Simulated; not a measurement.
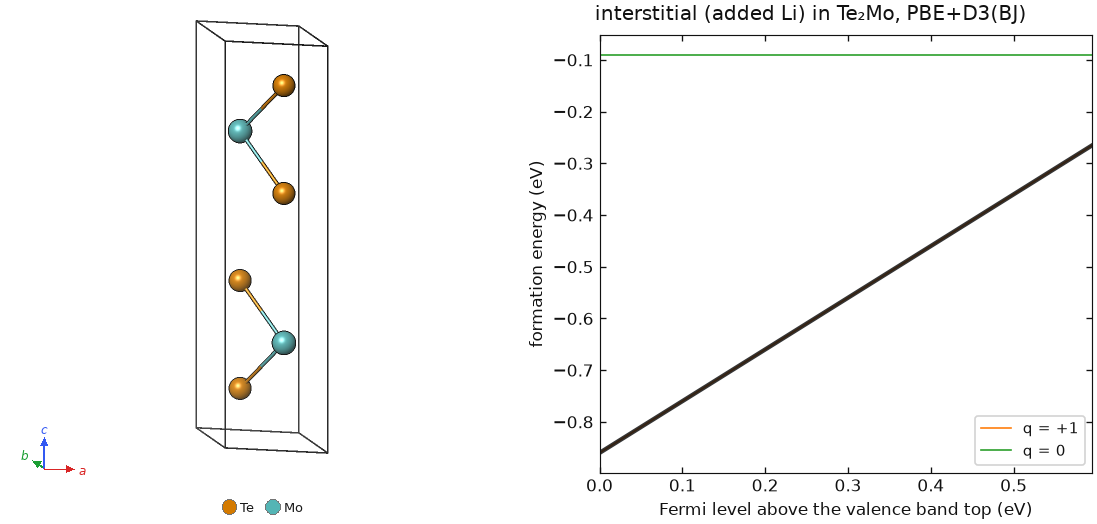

The picture above shows the formation energy of each charge state against the Fermi level for interstitial (added Li) in Te₂Mo. The thick line follows the lowest charge state; the axis spans the host's computed gap. The cell is drawn beside the plot.

Cell as given: a = 3.497 Å, b = 3.497 Å, c = 13.702 Å, α = 90.00°, β = 90.00°, γ = 120.00°; 6 atoms.

Calculation: charge states of a point defect in a periodic supercell, each relaxed, energies over the elements' standard states with the Fermi level at the host's valence band top, point-charge and potential alignment terms added, no band filling term, levels over that top; plane waves with PAW datasets; energies extrapolated to zero smearing. Level: PBE with D3(BJ), allowed.

```
                   setting                                           value
   host atoms in supercell                                              24
               wave cutoff                                          420 eV
                    k mesh                                           3×3×2
               occupations                                        Gaussian
            smearing width                                         0.01 eV
                   k shift                        (0, 0, 0.5) (mesh steps)
        start displacement                                          0.06 Å
               defect kind                                    interstitial
             added element                                              Li
              defect place  (0, 0, 0.5) (fraction of the host cell vector)
                  host gap                                        0.595 eV
static dielectric xx yy zz                           (22.47, 22.47, 13.21)
```

Question: At which Fermi levels does the stable charge change?

Answer: Charge +1 is the lowest at every Fermi level in the gap, so no transition level lies inside it.

Question: Which charge is stable in p-type, intrinsic and n-type conditions?

Answer: The lowest state is +1 at the valence band top, +1 at mid-gap and +1 at the conduction band bottom, 0.59 eV higher.

Question: What is the formation energy at mid-gap?

Answer: With the Fermi level at mid-gap the formation energy is −0.6 eV against the elements' standard states.

Limits of the calculation: a crossing between the sampled k points may be missed; charged cell in a neutralising background; coarse k mesh; fractional moment from partly filled bands; narrow smearing for a metal; odd k mesh can miss points on the zone edge; potential alignment in doubt; random start near the defect, other minima possible; small supercell; starting moments lost.

Wall time of the runs: PBE+D3(BJ) single point (24 atoms), 3.8 s; PBE+D3(BJ) relaxation (2 runs, 25 atoms), 1.7 to 9.5 min each. They ran on 4 threads of Intel Xeon 6975P-C (Granite Rapids). Launch command: `dft run input.yaml --threads 4 --pin off --max-ram 10240MiB --backend cpu --events-out ev --progress --plain --runs-dir out`. This isn't a like-for-like benchmark. The machines were shared, so the times are rough. The program was a development build.
